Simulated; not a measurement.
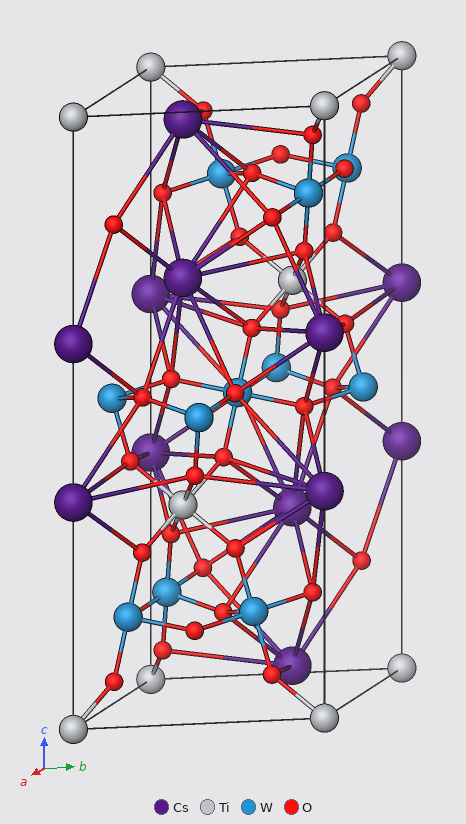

View slightly off an axis, drawn as a ball-and-stick model. Atoms at the boundary of the conventional unit cell (the box) are drawn once for each face, edge or corner they touch.

Cell constants: a = 7.350 Å, b = 7.350 Å, c = 17.873 Å, α = 90.00°, β = 90.00°, γ = 120.00°.

The composition is Cs₂TiW₃O₁₂.

### What lattice type does the structure have?

Rhombohedral (trigonal R) lattice; the crystal system is trigonal.

### What is the coordination of W?

Each W has six O in an octahedral arrangement at about 1.9 Å.

### How do the bonded atoms link up through the crystal?

The bonds build a three-dimensional framework.

The structure was taken from a structure listed in the Materials Project. This is the structure after a relaxation with DFT, PBE, plane waves, PAW.

Time and hardware: the PBE relaxation behind this (18 atoms in its input) took 10 s (wall time) on one NVIDIA H100 GPU, with 4 threads of AMD EPYC 7R13 (Zen 3). The host was shared, and the program was a development build.
